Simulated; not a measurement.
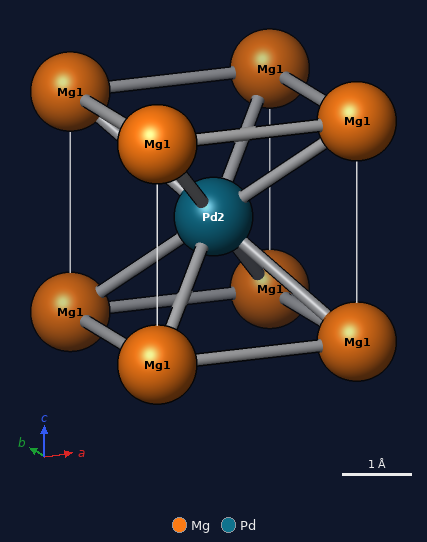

Fig. 1: The input geometry of run A (ball-and-stick view of the cell of the calculation, seen slightly off an axis; atoms are numbered from 1 in the order of the input).

## Two runs on MgPd

System: MgPd (2 atoms in the cell).
Method of run A: DFT r2SCAN, scalar-relativistic, plane waves, PAW, no spin polarisation.

The structure derives from an entry of the Crystallography Open Database. Text and figures count atoms from 1; the logs count them from 0 in places.

### Input file, run A
```yaml
crystal:
  lattice:
    - [3.16, 0.0, 0.0]
    - [0.0, 3.16, 0.0]
    - [0.0, 0.0, 3.318]
  atoms:
    - { symbol: Mg, position: [0.0, 0.0, 0.0] }
    - { symbol: Pd, position: [0.5, 0.5, 0.5] }
basis:
  ecutwfc: 500
kpoints:
  mp_grid: { grid: [16, 16, 16] }
hamiltonian:
  xc: r2scan
scf:
  occupations: { method: gaussian, width: 0.15 }
output:
  forces: true
  stress: true
  eigenvalues: true
```

Hardware: 1 thread of an x86-64 CPU, shared host.

### Output, shortened to warnings, some set-up lines, iterations and results (run A)
```
Basis set: ecut = 500 eV, 857 PW (Γ), exchange–correlation on 96×96×100 points (64 copies of the dense FFT grid, shifted against one another)
Symmetry: 16 space group operations
k-points: 405 of 4096
Initial density: superposition of atomic densities (neutral atoms: chi_scale 0, normalization atom), corrected by the library's trained network
[...]
SCF iter   1: F=—  HF=-8913.543119 eV  |F-HF|=—  |Δ(HF+E_count)|=         —  Δρ=1.16e-2  dr2=3.10e-2  dr2_τ=8.52e-3  ethr=1.77e-3  ⟨swp⟩=5.0  Hψ=32820  notcnv=0
SCF iter   2: F=—  HF=-8913.570188 eV  |F-HF|=—  |Δ(HF+E_count)|=   2.71e-2  Δρ=5.76e-3  dr2=5.57e-3  dr2_τ=5.18e-4  ethr=1.11e-4  ⟨swp⟩=2.7  Hψ=15872  notcnv=0  defer=33
SCF iter   3: F=—  HF=-8913.569610 eV  |F-HF|=—  |Δ(HF+E_count)|=   5.77e-4  Δρ=2.17e-3  dr2=2.05e-3  dr2_τ=1.38e-4  ethr=1.99e-5  ⟨swp⟩=2.0  Hψ=11986  notcnv=0  defer=33
SCF iter   4: F=—  HF=-8913.569394 eV  |F-HF|=—  |Δ(HF+E_count)|=   2.16e-4  Δρ=1.21e-3  dr2=5.99e-4  dr2_τ=4.57e-5  ethr=7.34e-6  ⟨swp⟩=2.0  Hψ=9579  notcnv=0  defer=33
SCF iter   5: F=—  HF=-8913.569307 eV  |F-HF|=—  |Δ(HF+E_count)|=   8.66e-5  Δρ=4.42e-4  dr2=7.50e-5  dr2_τ=8.74e-7  ethr=2.14e-6  ⟨swp⟩=1.1  Hψ=7335  notcnv=0  defer=33
SCF iter   6: F=—  HF=-8913.569306 eV  |F-HF|=—  |Δ(HF+E_count)|=   1.19e-6  Δρ=7.59e-5  dr2=2.11e-6  dr2_τ=2.43e-8  ethr=2.68e-7  ⟨swp⟩=2.2  Hψ=8661  notcnv=0  defer=33
SCF iter   7: F=-8913.569306 eV  HF=-8913.569306 eV  |F-HF|=8.43e-9  |Δ(HF+E_count)|=   2.98e-8  Δρ=7.84e-6  dr2=1.35e-8  dr2_τ=2.64e-9  ethr=3.57e-10  ⟨swp⟩=3.6  Hψ=29804  …
SCF 1 converged in 7 iterations: F = -8913.569306 eV  dr2 = 1.35e-8
SCF converged after 7 iterations
Free energy (F): -8913.569306 eV
Harris-Foulkes:  -8913.569306 eV  (|F-HF|=8.43e-9)
Internal energy: -8913.561003 eV  (E = F + TS)
E sigma→0 (E₀):  -8913.565155 eV
Entropy (-TS):   -0.008303 eV (-4.152 meV/atom)
Fermi energy:    12.770501 eV
--- Per-component energies (eV) ---
  E_band       = -579.678861
  E_kinetic    = 591.810927
  E_local      = -3595.975610  (includes V_loc(G=0)·N_el)
  E_nonlocal   = 312.615164
  E_hartree    = 1378.067046
  E_xc         = -187.743595
  E_vxc        = -273.621627  (∫ρ·V_xc dr)
  E_paw        = -4068.359021  (= ΣΔE_a)
  E_vpaw       = -391.232904  (= ΣTr[D̂ρ^β])
  E_aug_tail   = 0.000106  (compensation charges beyond the density's cutoff)
  E_vtau       = 20.585178  (kinetic-family band-sum trace: ∫τ·v_τ [+ j·A + Jᵃ·Aᵃ] dr)
  E_ewald      = -3343.497726
  E_core_change = -0.478295  (= ΣΔE_core)
  E_smearing   = -0.008303  (= −TS)
  E_closure    = -0.000000  (closes the sum)
  Σ components = -8913.569306   (vs F -8913.569306, Δ=0.00e0)
--- Forces (eV/Å), atoms counted from 1 ---
  atom   1  Mg    -0.00000000     0.00000000     0.00000000
  atom   2  Pd     0.00000000    -0.00000000    -0.00000000
  max |Σ_I F_I| component: 8.76e-29 eV/Å
--- Stress (GPa, compression-positive) ---
       -4.901459      -0.000000      -0.000000
       -0.000000      -4.901459      -0.000000
       -0.000000      -0.000000      -5.038712
  P = ⅓ Tr σ = -4.9472 GPa (-49.472 kbar)
```

Run B used a changed input.

### The two runs side by side

```tsv
quantity	run A	run B
outcome	converged	converged
free energy per atom (eV)	−4456.7847	−4456.7870
energy per atom, smearing taken to zero (eV)	−4456.7826	−4456.7852
gap on the mesh (eV)	0.00	0.00
pressure (GPa)	−4.95	5.32
volume per atom (Å³)	16.57	14.99
largest force (eV/Å)	0.000	0.000
SCF iterations	7	8
irreducible k-points	405	405
plane waves at Γ	857	751
wall time (shared host)	14 s	13 s
```

What was changed in the input?

The change (lines with − go, lines with + come):
```diff
-    - [0.0, 0.0, 3.318]
+    - [0.0, 0.0, 3.002]
```

With the same functional and potentials, run B lies 2.3 meV per atom lower. The pressure goes from −4.95 to 5.32 GPa. The volume per atom goes from 16.57 to 14.99 Å³. The SCF takes 8 iterations against 7. The plane waves at Γ go from 857 to 751.

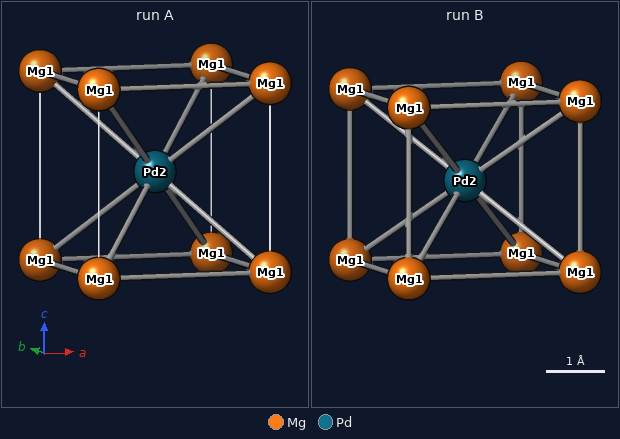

Fig. 2: The two input geometries at one scale (ball-and-stick view of the cell of the calculation, seen slightly off an axis). The atoms keep their places relative to the cell (all moves are under 0.005 Å). Cell: a = b stay at 3.160 Å, c 3.318 → 3.002 Å (−9.5 %). Volume −9.5 %. Among the contacts that change: Mg1–Mg1 3.318 → 3.002 Å, Pd2–Pd2 3.318 → 3.002 Å, Mg1–Pd2 2.783 → 2.692 Å.

### Output, shortened to warnings, some set-up lines, iterations and results (run B)
```
Basis set: ecut = 500 eV, 751 PW (Γ), exchange–correlation on 96×96×96 points (64 copies of the dense FFT grid, shifted against one another)
Symmetry: 16 space group operations
k-points: 405 of 4096
Initial density: superposition of atomic densities (neutral atoms: chi_scale 0, normalization atom), corrected by the library's trained network
[...]
SCF iter   1: F=—  HF=-8913.546236 eV  |F-HF|=—  |Δ(HF+E_count)|=         —  Δρ=1.18e-2  dr2=2.54e-2  dr2_τ=1.05e-2  ethr=1.77e-3  ⟨swp⟩=5.0  Hψ=33339  notcnv=0
SCF iter   2: F=—  HF=-8913.574923 eV  |F-HF|=—  |Δ(HF+E_count)|=   2.87e-2  Δρ=6.00e-3  dr2=5.89e-3  dr2_τ=3.73e-4  ethr=9.06e-5  ⟨swp⟩=2.0  Hψ=15462  notcnv=0  defer=35
SCF iter   3: F=—  HF=-8913.574096 eV  |F-HF|=—  |Δ(HF+E_count)|=   8.28e-4  Δρ=1.65e-3  dr2=9.63e-4  dr2_τ=7.49e-5  ethr=2.10e-5  ⟨swp⟩=2.2  Hψ=12980  notcnv=0  defer=35
SCF iter   4: F=—  HF=-8913.574074 eV  |F-HF|=—  |Δ(HF+E_count)|=   2.19e-5  Δρ=1.26e-3  dr2=5.83e-4  dr2_τ=4.21e-5  ethr=3.44e-6  ⟨swp⟩=2.0  Hψ=9678  notcnv=0  defer=35
SCF iter   5: F=—  HF=-8913.573979 eV  |F-HF|=—  |Δ(HF+E_count)|=   9.47e-5  Δρ=5.36e-4  dr2=1.02e-4  dr2_τ=1.21e-6  ethr=2.08e-6  ⟨swp⟩=1.1  Hψ=7303  notcnv=0  defer=35
SCF iter   6: F=—  HF=-8913.573962 eV  |F-HF|=—  |Δ(HF+E_count)|=   1.69e-5  Δρ=1.17e-4  dr2=4.75e-6  dr2_τ=4.54e-8  ethr=3.63e-7  ⟨swp⟩=2.1  Hψ=8367  notcnv=0  defer=35
SCF iter   7: F=—  HF=-8913.573968 eV  |F-HF|=—  |Δ(HF+E_count)|=   6.01e-6  Δρ=1.24e-5  dr2=4.39e-8  dr2_τ=1.48e-9  ethr=3.57e-10  ⟨swp⟩=4.1  Hψ=30780  notcnv=0
SCF iter   8: F=-8913.573968 eV  HF=-8913.573968 eV  |F-HF|=1.66e-10  |Δ(HF+E_count)|=   1.62e-9  Δρ=1.65e-6  dr2=6.33e-10  dr2_τ=3.33e-11  ethr=1.57e-10  ⟨swp⟩=2.0  Hψ=23313 …
SCF 1 converged in 8 iterations: F = -8913.573968 eV  dr2 = 6.33e-10
SCF converged after 8 iterations
Free energy (F): -8913.573968 eV
Harris-Foulkes:  -8913.573968 eV  (|F-HF|=1.66e-10)
Internal energy: -8913.566704 eV  (E = F + TS)
E sigma→0 (E₀):  -8913.570336 eV
Entropy (-TS):   -0.007264 eV (-3.632 meV/atom)
Fermi energy:    14.560000 eV
--- Per-component energies (eV) ---
  E_band       = -535.468153
  E_kinetic    = 594.459762
  E_local      = -3414.982762  (includes V_loc(G=0)·N_el)
  E_nonlocal   = 312.255625
  E_hartree    = 1309.060838
  E_xc         = -189.219321
  E_vxc        = -275.739002  (∫ρ·V_xc dr)
  E_paw        = -4067.861481  (= ΣΔE_a)
  E_vpaw       = -390.241460  (= ΣTr[D̂ρ^β])
  E_aug_tail   = 0.000106  (compensation charges beyond the density's cutoff)
  E_vtau       = 20.656660  (kinetic-family band-sum trace: ∫τ·v_τ [+ j·A + Jᵃ·Aᵃ] dr)
  E_ewald      = -3456.801176
  E_core_change = -0.478295  (= ΣΔE_core)
  E_smearing   = -0.007264  (= −TS)
  E_closure    = 0.000000  (closes the sum)
  Σ components = -8913.573968   (vs F -8913.573968, Δ=0.00e0)
--- Forces (eV/Å), atoms counted from 1 ---
  atom   1  Mg     0.00000000     0.00000000     0.00000000
  atom   2  Pd     0.00000000    -0.00000000    -0.00000000
  max |Σ_I F_I| component: 7.10e-29 eV/Å
--- Stress (GPa, compression-positive) ---
        5.127883      -0.000000      -0.000000
       -0.000000       5.127883      -0.000000
       -0.000000      -0.000000       5.710599
  P = ⅓ Tr σ = 5.3221 GPa (53.221 kbar)
```

For run B: The cell is under a pressure of 5.3 GPa at this level, so it is not at its volume of zero pressure.
